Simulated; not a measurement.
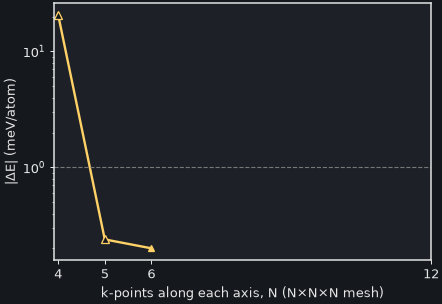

One cell, run at 4 values of the k-point mesh.
System: BiTe (Fm-3m, 2 atoms in the cell).
Method: DFT PBE, scalar-relativistic, plane waves, PAW; cutoff 420 eV, Fermi–Dirac smearing of 0.15 eV.
ΔE is the free energy less its value at the densest setting, 12×12×12.
Dashed lines or grey bands mark the tolerance: 1 meV/atom.
On logarithmic panels, open markers lie below the reference value and filled ones above.

### What is enough for the free energy to 1 meV/atom?

The free energy is within 1 meV/atom of the densest setting's value from 5×5×5 on. It is off by 21 meV/atom at 4×4×4. The system is metallic at this level.

Run times: 4 timed runs behind this (PBE phonon) took 13 s to 2 min of wall time each, on one thread of Intel Xeon at 2.5 GHz (Skylake/Cascade Lake). The hosts were shared, so the times are rough. The program was a development build.
